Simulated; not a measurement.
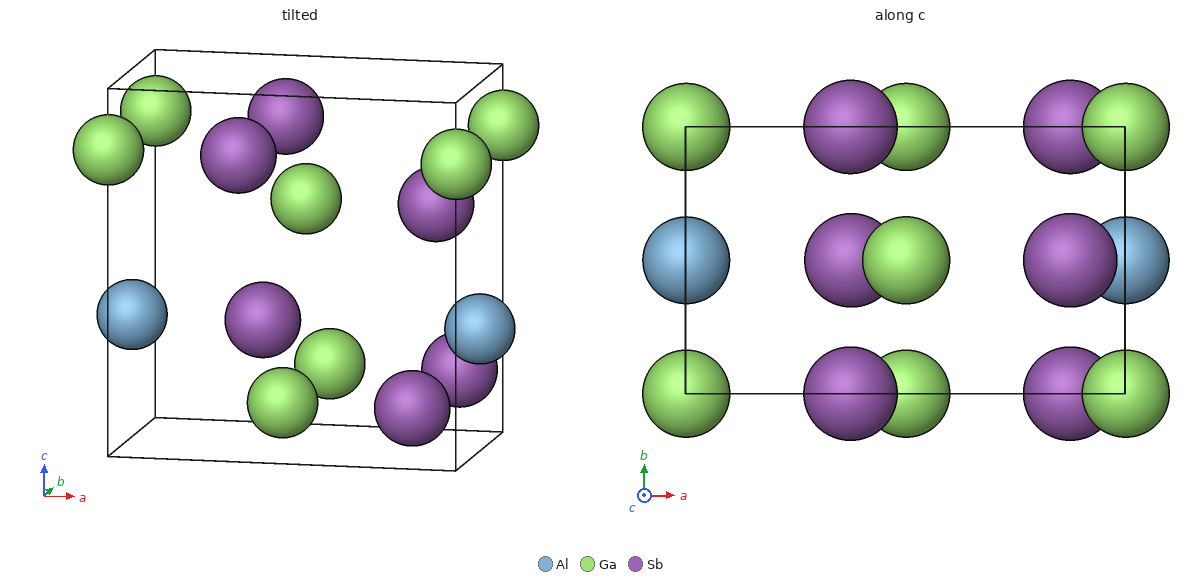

Structure drawing (spheres-only), viewed slightly off an axis and along the c axis. The conventional unit cell is drawn as a box.

Cell dimensions are a = 7.112 Å, b = 4.316 Å, c = 7.471 Å, α = 90.00°, β = 90.01°, γ = 90.00°.

### Formula?

AlGa3Sb4. The cell holds 1 Al, 3 Ga, 4 Sb, counting shared atoms by their share.

### What space-group symmetry does the structure have?

Pm (No. 6).

Starting structure: a structure listed in the Materials Project, with elements exchanged, so it need not be a known form of the compound. This is the structure after a relaxation with DFT PBEsol, scalar-relativistic, plane waves, PAW.
